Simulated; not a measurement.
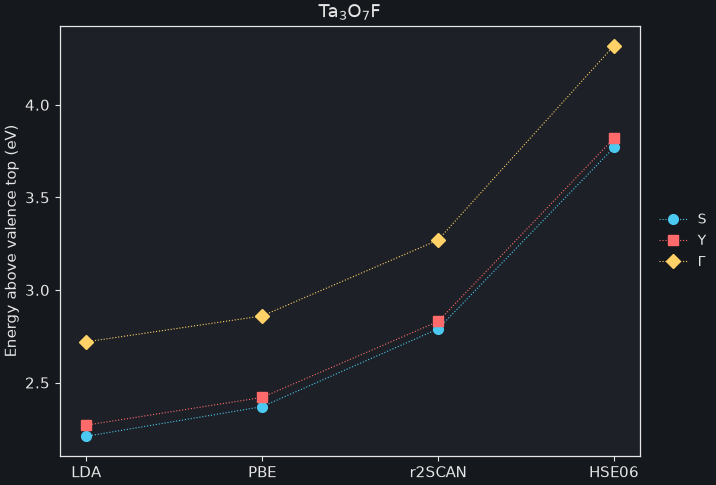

Lowest conduction level at each named k point, counted from the valence-band top at T, by several methods on one cell of Ta3O7F, space group Cmmm, 11 atoms in the primitive cell, relaxed with r2SCAN; a = 6.25 Å, b = 6.25 Å, c = 3.84 Å, α = 90.00°, β = 90.00°, γ = 117.94°. All runs are without spin-orbit coupling and carry no moments. In reduced coordinates of the cell that was run, S is (0, 0.5, 0), Y is (−0.5, 0.5, 0) and T is (−0.5, 0.5, 0.5). The cell is at 6 GPa in PBE.

| method | program | S (eV) | Y (eV) | Γ (eV) |
| --- | --- | --- | --- | --- |
| LDA | unnamed code | 2.21 | 2.27 | 2.72 |
| PBE | unnamed code | 2.37 | 2.42 | 2.86 |
| r2SCAN | unnamed code | 2.79 | 2.83 | 3.27 |
| HSE06 | unnamed code | 3.77 | 3.82 | 4.32 |

> Estimate the PBE0 values. It was run as: PBE0, built-in PAW set, 4×4×4 k mesh, 420 eV cutoff, fixed occupations.

PBE0 keeps the long-range exact exchange that HSE06 screens off, so it lies above HSE06, here by 0.75 eV at S. PBE0 gives 4.52 eV at S, 4.58 eV at Y and 5.08 eV at Γ, which is +2.15 eV from PBE at S.

> Does PBE0 shift these levels rigidly from PBE?

The shifts are +2.15 eV at S, +2.16 eV at Y and +2.22 eV at Γ, and at points that aren't plotted +2.39 eV (Z), +2.38 eV (R), +2.36 eV (T), +2.17 eV (X) and +2.39 eV (A): over the named points that both runs hold, a spread of 0.24 eV on a mean of 2.28 eV, so one shift describes them only roughly.

> How do the methods rank at S?

From low to high: LDA 2.21, PBE 2.37, r2SCAN 2.79, HSE06 3.77, PBE0 4.52 eV.

Settings. LDA: built-in PAW set, 6×6×6 k mesh, 420 eV cutoff, fixed occupations. PBE: built-in PAW set, 6×6×6 k mesh, 420 eV cutoff, Fermi-Dirac smearing of 0.02 eV. r2SCAN: built-in PAW set, 6×6×6 k mesh, 500 eV cutoff, fixed occupations. HSE06: built-in PAW set, 4×4×4 k mesh, 420 eV cutoff, fixed occupations.

These are five of the 6 methods that were run on this cell. Spin-orbit coupling is left out, which matters for Ta. The cell comes from a database of computed structures, and whether it is the stable form of this composition wasn't checked. LDA, r2SCAN, HSE06 and PBE0: the PAW data sets were made with another functional. LDA, GGA and most meta-GGA functionals understate gaps. HSE06 and PBE0: the k mesh is thin for exact exchange. In reduced coordinates of the cell that was run, Z is (0, 0, 0.5), R is (0, 0.5, 0.5), T is (−0.5, 0.5, 0.5), X is (0.34, 0.34, 0) and A is (0.34, 0.34, 0.5).

Wall times with 11 atoms in the input: LDA single point, 4.9 s; PBE band structure, 8 s; r2SCAN single point, 9.5 s; HSE06 single point, 95 s; PBE0 single point, 1.7 min. They ran on 4 threads of Intel Xeon Platinum 8488C (Sapphire Rapids). Launch command: `dft run input.yaml --threads 4 --pin off --max-ram 7372MiB --backend cpu --events-out ev --progress --plain --runs-dir out`. This isn't a like-for-like benchmark. The hosts were shared, so the times are rough. The program was a development build.
